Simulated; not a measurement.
System: rocksalt MgSe, space group Fm-3m, 2 atoms in the primitive cell, relaxed with r2SCAN; cubic a = 5.473 Å. Run without spin-orbit coupling: PBE, built-in PAW set, 8×8×8 k mesh, 420 eV cutoff, Fermi-Dirac smearing of 0.02 eV. Run with it: PBE, built-in PAW set, 8×8×8 k mesh, 420 eV cutoff, fixed occupations. Neither carries moments.

Without spin-orbit coupling the direct gaps are 2.53 eV at Γ and 3.56 eV at X.

Question: What does spin-orbit coupling change near the gap?

Answer: The threefold valence top at Γ (six states with spin) splits into a fourfold level on top and a twofold one 0.42 eV below it, the split-off level. The vertical gap goes from 2.53 to 2.39 eV at Γ and from 3.56 to 3.45 eV at X. A third of the splitting is 0.14 eV, which accounts for the change at Γ: the fourfold level rises by about that much. The smallest gap over all k points computed narrows from 1.80 eV (valence top at Γ, conduction bottom at X) to 1.67 eV.

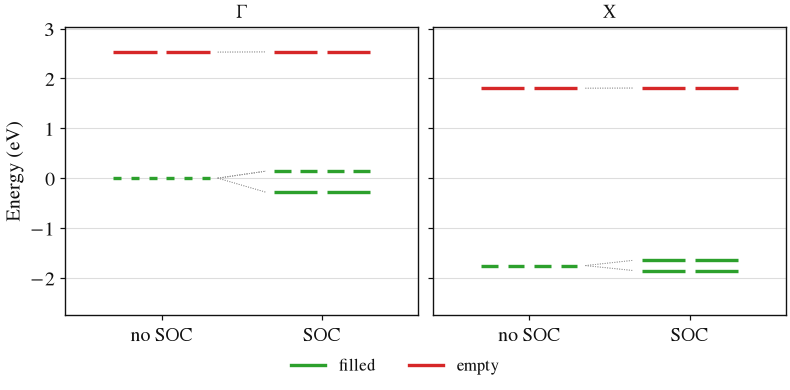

Levels at Γ and X, each bar one state with spin counted. Zero is the valence top without spin-orbit coupling, and the two sets are aligned on the mean of the six top valence states at Γ.

LDA, GGA and most meta-GGA functionals understate gaps.

Of two timed runs behind this (inputs of 2 atoms), the shorter needed 1.1 s of wall time and the longer 3.6 s, on 2 threads of AMD EPYC 7R13 (Zen 3), plus one NVIDIA H100 GPU for one of the runs. Among them: PBE band structure, 1.1 s on 2 threads. The hosts were shared, and the program was a development build.
